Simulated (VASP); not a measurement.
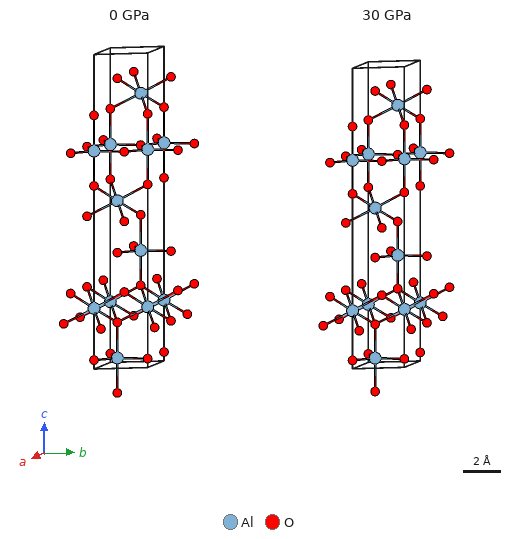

Crystalline Al$_{2}$O$_{3}$ (set up in R3m), relaxed (cell and atoms) at several target pressures. The picture shows the first and the last member. The picture is a ball-and-stick view of the conventional cell (3 times the calculation's cell), seen slightly off an axis. Lengths and directions refer to the drawn axes.

Computed with VASP 6.6.1: PBE, VASP PAW PBE potentials, recommended. Settings: plane-wave cutoff 600 eV; k-point mesh 7 × 7 × 7; occupations fermi-dirac; smearing width 0.05 eV; no spin polarisation.

```tsv
pressure (GPa)	volume (Å³/atom)	a (Å)	c (Å)
0	9.294	3.034	17.491
2	9.204	3.025	17.422
5	9.083	3.013	17.330
10	?	?	?
20	8.573	2.962	16.931
30	8.299	2.933	16.715
```

**Fill in the missing row.**

Murnaghan's form V = V₀(1 + B′P/B₀)^(−1/B′), with V₀ = 9.294 Å³ from the row at zero pressure, fits the other rows with B₀ = 208 GPa and B′ = 4.13 (largest miss 0.003 Å³). At 10 GPa it gives 9.294 × (1 + 4.13 × 10/208)^(−1/4.13) = 8.895 Å³ per atom. The calculation gives 8.897 Å³/atom (a = 2.995 Å, c = 17.183 Å). The estimate is 0.002 Å³/atom too low. From the first member to the last: Al–O 1.982 → 1.882 Å, Al–O 1.943 → 1.859 Å, Al–O 2.005 → 1.935 Å.

The whole series:

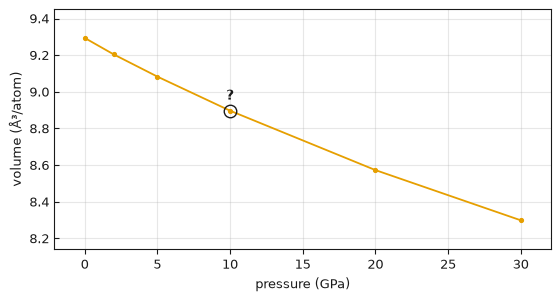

Timing: 6 timed runs behind this (PBE cell relaxation; inputs of 5 atoms) took 2.2 to 5 min of wall time each (median 3.2 min), on one MPI rank of Intel Xeon 6975P-C (Granite Rapids). Launch command: `mpirun -np 1 vasp_std > vasp.out`. The hosts were shared, so the times are rough.
